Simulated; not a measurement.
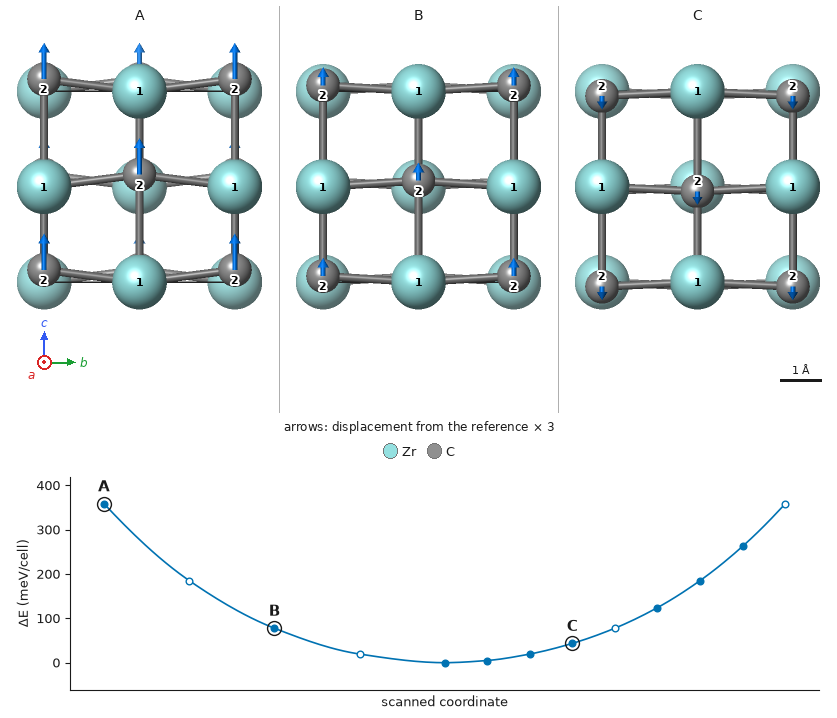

Frames of a one-coordinate scan of a crystal of ZrC (Fm-3m). Hollow markers are points alike by symmetry, not computed again. Style: ball-and-stick. Shown: the conventional cell (4 times the calculation's cell), along the a axis. Blue arrows: displacements from the reference. Lengths and directions refer to the drawn axes.

Computed with an electronic-structure code, DFT PBE, scalar-relativistic, plane waves, PAW. Set-up: plane-wave cutoff 420 eV; k-point mesh 18 × 18 × 18; occupations gaussian; smearing width 0.15 eV; no spin polarisation. Energies (free energies at the smearing named) are counted from the cell as listed in its source, which wasn't relaxed.

### What is being scanned?

The whole C sublattice is shifted rigidly, towards the nearest copy of atom 1 (Zr) at 2.350 Å, all else fixed. In the frames the displacement is −0.30 Å (A), −0.15 Å (B), 0.1125 Å (C). Of the computed points the lowest is at the displacement 0.00 Å, 0 meV/cell. A fit over the points gives a curvature at zero of about 6.9 eV/Å² per cell. The well is symmetric. At the highest point the shortest interatomic distance is 2.05 Å, against 2.35 Å in the reference. The distortion takes the space group from Fm-3m to I4mm.

Timing: 9 of the runs behind this (PBE single point; inputs of 2 atoms) took 3.9 to 4.9 s of wall time each (median 4.7 s), on one thread of Arm Neoverse V2 (where recorded). Some hosts were shared, and the program was a development build.
